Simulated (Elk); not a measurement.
System: CsCl-type NbRu, space group Pm-3m, 2 atoms in the cell.

```cif
data_structure
_symmetry_space_group_name_H-M 'P 1'
_symmetry_Int_Tables_number 1
_cell_length_a 3.1840
_cell_length_b 3.1840
_cell_length_c 3.1840
_cell_angle_alpha 90.000
_cell_angle_beta 90.000
_cell_angle_gamma 90.000
_cell_volume 32.28
loop_
_atom_site_label
_atom_site_type_symbol
_atom_site_fract_x
_atom_site_fract_y
_atom_site_fract_z
_atom_site_occupancy
Ru1 Ru 0.50000 0.50000 0.50000 1
Nb1 Nb 0.00000 0.00000 0.00000 1
```

Level of theory: PBEsol, all-electron APW+lo, no spin polarisation, no spin-orbit coupling, 8×8×8 k mesh, Fermi-Dirac smearing of 0.05 eV; code Elk 11.2.3 (patched build).

What does the calculation give for the electronic structure? The path is Γ–X–M–Γ–R–X.

A metal: bands cross the Fermi level along this path. Bands cross the Fermi level on every line of the path. At Γ the nearest levels lie 2.26 eV below and 0.83 eV above the Fermi level.

With so many states at the Fermi level a magnetic or distorted state may lie lower. The k mesh is thin for a metal, so its Fermi level is uncertain.

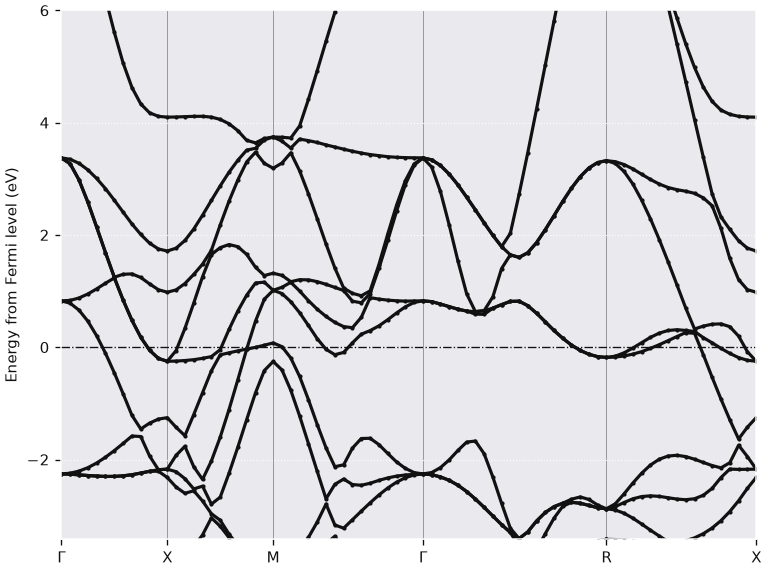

Band structure. Energies are counted from the Fermi level.

Cost: the PBEsol band structure behind this (2 atoms in its input) took 15 s (wall time) on 2 threads of Arm Neoverse V2. Command: `OMP_NUM_THREADS=2 elk`. The host was shared with other jobs, which can slow a run.
